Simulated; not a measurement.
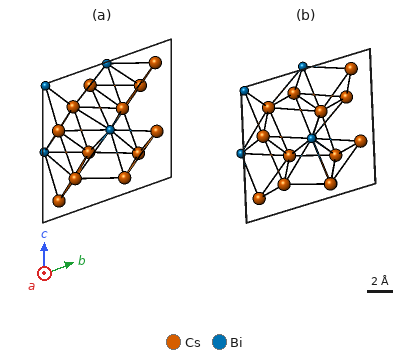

The structure of solid Cs3Bi (built on the database structure type) before (left) and after (right) a relaxation, at one scale.

Style: ball-and-stick. Shown: the cell of the calculation, reduced to other axes, along the a axis. Lengths and directions refer to the drawn axes.

Case: shaken.

Level of theory: DFT, PBEsol, plane waves, PAW.

Input
```yaml
crystal:
  lattice:
    - [0.0132807005, 9.2620106359, 9.1971035876]
    - [4.5288875737, 0.0439843518, 4.5612077922]
    - [9.2270664037, 9.3566138889, -0.0813225525]
  atoms:
    - { symbol: Cs, position: [0.1226789288, 0.2261188317, 0.1296340535] }
    - { symbol: Cs, position: [0.3788327598, 0.7567082561, 0.3766694883] }
    - { symbol: Cs, position: [0.239490136, 0.4900814912, 0.2560622452] }
    - { symbol: Bi, position: [-0.0209248596, 0.0239651469, 0.0140706799] }
    - { symbol: Cs, position: [0.1106951194, 0.2777258784, 0.6311496086] }
    - { symbol: Cs, position: [0.3618230928, 0.7591957107, 0.8845426382] }
    - { symbol: Cs, position: [0.2535738761, 0.5033009809, 0.7427896696] }
    - { symbol: Bi, position: [-0.0122472581, 0.0255695245, 0.4923261116] }
    - { symbol: Cs, position: [0.6306391379, 0.2350322085, 0.1256768482] }
    - { symbol: Cs, position: [0.8770161654, 0.7566236047, 0.3742284179] }
    - { symbol: Cs, position: [0.762869364, 0.4858916223, 0.2379922402] }
    - { symbol: Bi, position: [0.5006427592, -0.0363850063, 0.0114447821] }
    - { symbol: Cs, position: [0.6419926142, 0.2494885811, 0.6073930228] }
    - { symbol: Cs, position: [0.8735107748, 0.7514158539, 0.8833230813] }
    - { symbol: Cs, position: [0.7468718282, 0.5116059303, 0.7637076575] }
    - { symbol: Bi, position: [0.4749903299, 0.0243608209, 0.4998368398] }
kpoints:
  mp_grid: { grid: [4, 4, 4] }
hamiltonian:
  xc: pbesol
scf:
  occupations: { method: fermi_dirac, width: 0.05 }
relax:
  f_tol: 0.01
  cell: {}
  max_steps: 120
output:
  write_density: true
  write_potential: true
  elf: true
  volumetric_format: npy
```

### What changed between the two?

After 7 accepted moves (8 points after the start) the energy has fallen by 0.401 eV per cell of the calculation. The largest force component goes from 0.34 to 0.0021 eV/Å. The pressure goes from 0.13 to 0.00 GPa. The SCF was repeated once at an unchanged geometry on a basis and grid sized afresh for the cell, which shifted the energy by less than 0.05 meV per cell of the calculation at most. The largest move relative to the cell is that of Cs15, 0.61 Å along [1 3 −2]. By element the largest moves are Cs 0.61 Å, Bi 0.41 Å. The drawn cell changes as follows: a 6.428 → 6.497 Å (+1.1 %), b 11.263 → 11.148 Å (−1.0 %), c 11.417 → 11.148 Å (−2.4 %), α 70.4° → 75.3°, β 89.6° → 90.0°, γ 89.1° → 90.0°; the volume changes by +0.3 %. Some distances before and after: Bi8–Cs15 4.594 → 5.461 Å, Cs3–Bi12 4.639 → 5.457 Å, Bi8–Cs15 (another image) 4.714 → 5.458 Å, Bi12–Cs15 4.788 → 4.053 Å. The space group (tolerance 0.01 Å) goes from P1 (No. 1) to Pmmn (No. 59).

Time and hardware: the PBEsol relaxation behind this (16 atoms in its input) took 56 s of wall time on one NVIDIA H100 GPU, with 2 threads of AMD EPYC 7R13 (Zen 3). The host was shared with other jobs. The program was a development build.
